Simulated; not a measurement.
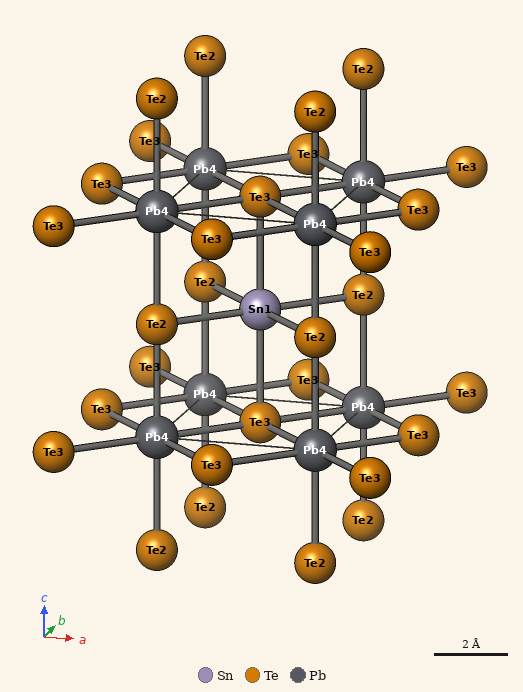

This is a symmetric starting cell of SnTe₂Pb. Style: ball-and-stick. Shown: the cell of the calculation, slightly off an axis.

All numbers below come from an electronic-structure code, DFT PBE, scalar-relativistic, plane waves, PAW. Set-up: plane-wave cutoff 420 eV; k-point mesh 8 × 8 × 6; occupations gaussian; smearing width 0.05 eV; no spin polarisation.

The variant: The cell is strained by −4.7 % along c and +1.3 % across it (volume −2.3 %) and atoms are displaced by up to 0.05 Å (root mean square over those that move 0.03 Å) relative to the cell: Sn1 0.05 Å along +c, Te3 0.03 Å along −c. No relaxation follows. The starting cell wasn't computed here and needn't be at equilibrium, so pressure and forces aren't due to the change alone.

Q: Predict the response.

A: The pressure is 2.2 GPa (not all of it need come from the change, since the unchanged cell can be under pressure at this level too). The principal stresses (compression positive) are 7.7 GPa along c and −0.5 GPa across it. The largest force is 0.1 eV/Å, on Sn1, along −c. The forces mostly point back along the displacements (cosine −0.96). Among the bonded contacts that change: Sn–Te 3.229 → 3.005 to 3.270 Å, Pb–Te 3.229 → 3.066 to 3.269 Å. The space group (tolerance 0.01 Å) goes from P4/mmm (No. 123) to P4mm (No. 99).

Drawn alike, the variant:

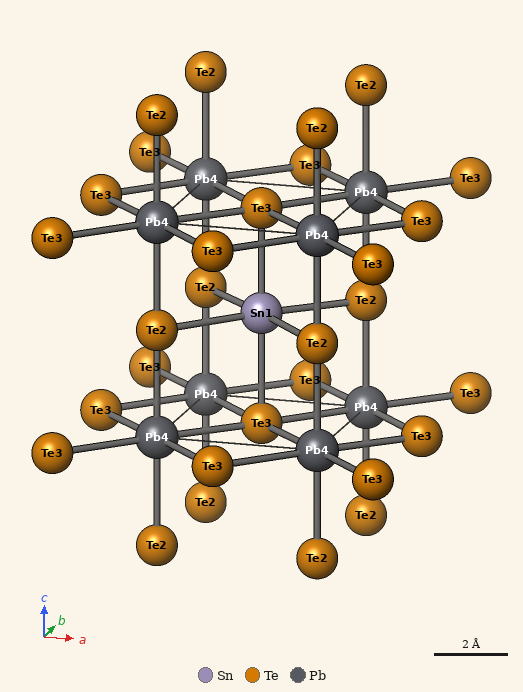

Time and hardware: the PBE single point behind this (4 atoms in its input) took 49 s of wall time on one thread (processor not recorded). The command was `dft run input.yaml --threads 1 --pin off --max-ram 1331MiB --backend cpu --events-out ev --progress --plain --runs-dir out`. The program was a development build.
